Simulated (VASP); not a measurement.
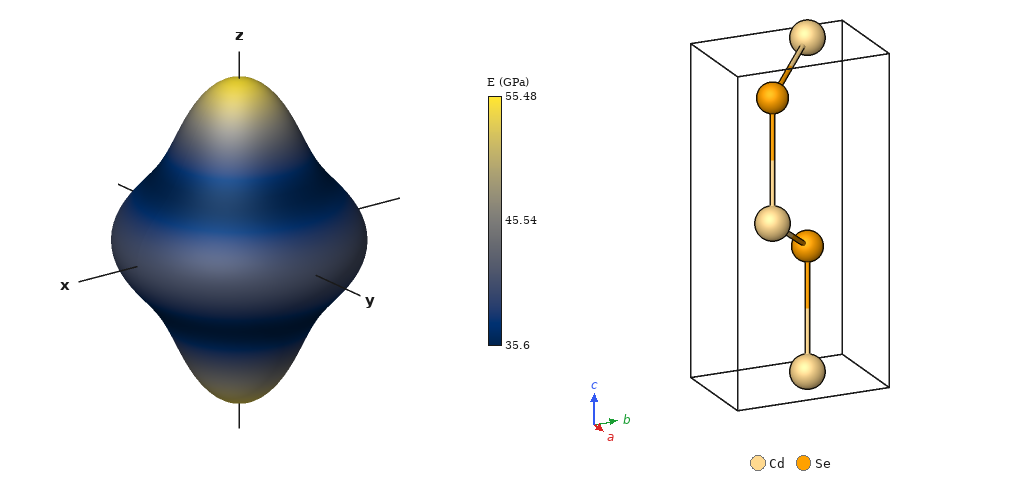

The plot gives the computed Young's modulus as a surface whose radius and colour give its value in each direction for CdSe, space group P6_3mc (No. 186). The cell is drawn beside the plot.

Structure:
```
CELL_PARAMETERS angstrom
4.38999 0.00000 0.00000
-2.19500 3.80185 0.00000
0.00000 0.00000 7.16492
ATOMIC_POSITIONS crystal
Cd 0.33333 0.66667 0.00459
Cd 0.66667 0.33333 0.50459
Se 0.33333 0.66667 0.38041
Se 0.66667 0.33333 0.88041
```

Method: plane-wave DFT, no spin polarisation; elastic constants in Voigt order on the axes of the given cell (VASP 6.6.1). Level: PBE.

k mesh 12×12×6; occupations Gaussian; smearing width 0.03 eV; potentials VASP PAW PBE potentials, recommended; wave cutoff 600 eV; read at relaxed cell.

The cell shown is the relaxed one, at which the result was read.

Between which limits does E lie over all directions?

Answer. Over all directions E runs from 36 to 55 GPa, a ratio of 1.56.

What is E along the Cartesian axes and along their diagonal?

Answer. E is 41 GPa along x, 41 GPa along y and 55 GPa along z, and 36 GPa along the body diagonal x + y + z.

The computed values:

Stiffness matrix C (GPa), Voigt order:
```tsv
	xx	yy	zz	yz	xz	xy
xx	65.5	37.4	30.7	0.0	0.0	0.0
yy	37.4	65.5	30.7	0.0	0.0	0.0
zz	30.7	30.7	73.8	0.0	0.0	0.0
yz	0.0	0.0	0.0	12.6	0.0	0.0
xz	0.0	0.0	0.0	0.0	12.6	0.0
xy	0.0	0.0	0.0	0.0	0.0	14.1
```

Cost: the PBE elastic-constant run behind this (4 atoms in its input) took 1.7 h on 2 MPI ranks of Intel Xeon Platinum 8559C (Emerald Rapids). The command was `mpirun -np 2 vasp_std > vasp.out`. The host was shared, so the time is rough.
